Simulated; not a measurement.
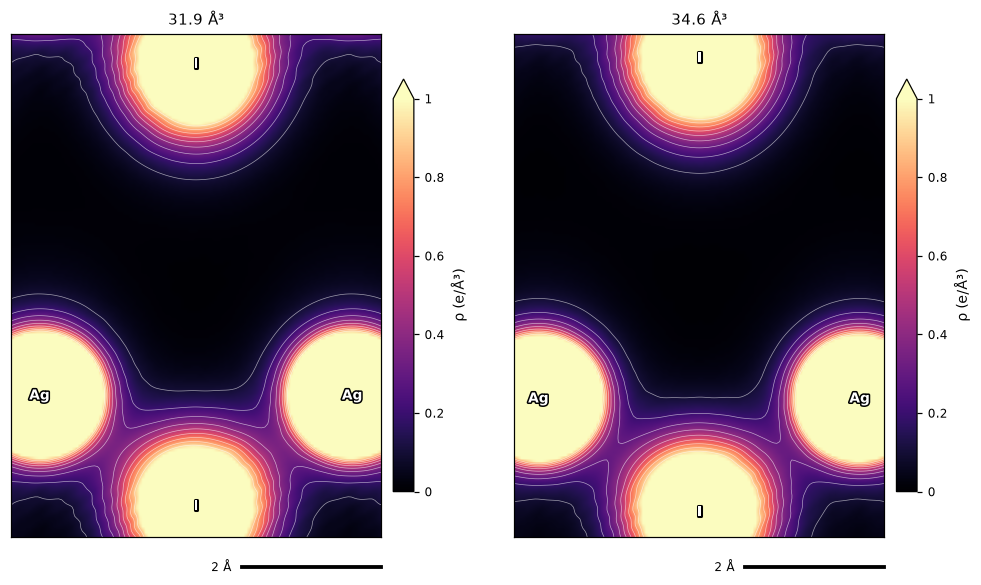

AgI. The valence electron density of cells scaled evenly to different volumes (given per atom above each panel), on the (11̄0) plane of each (indices in the axes of the cell below), at one length scale and on one colour scale.

Level of theory: Kohn-Sham DFT of a periodic cell, PBE0, built-in PAW.

The largest cell:

```xyz
2
Lattice="0.0000 3.2579 3.2579 3.2579 0.0000 3.2579 3.2579 3.2579 0.0000" Properties=species:S:1:pos:R:3 pbc="T T T"
I     4.8869    4.8869    4.8869
Ag    0.0000    0.0000    0.0000
```

| volume (Å³/atom) | Ag–I contact in the plane (Å) | ρ at its midpoint (e/Å³) | pressure (GPa) | gap on the mesh (eV) | 
| --- | --- | --- | --- | --- |
| 31.87 | 2.746 | 0.374 | 4.8 | 3.17 | 
| 33.22 | 2.784 | ? | ? | ? | 
| 34.58 | 2.821 | 0.327 | 1.4 | 3.18 | 

**What values belong in the row with question marks?**

Over the known rows ln ρ falls by 1.79 per Å of Ag–I distance (the line through the two), which gives 0.349 e/Å³ at 2.784 Å; the calculation gives 0.351 e/Å³. For the pressure, a straight line in volume between the neighbouring rows gives 3.1 GPa; the calculation gives 2.9. For the gap on the mesh, a straight line in volume between the neighbouring rows gives 3.17 eV; the calculation gives 3.17.

Timing: 3 timed runs behind this (PBE0 single point; inputs of 2 atoms) took 10 to 23 s of wall time each, on one NVIDIA H100 GPU, with 2 threads of AMD EPYC 7R13 (Zen 3). The hosts were shared, and the program was a development build.
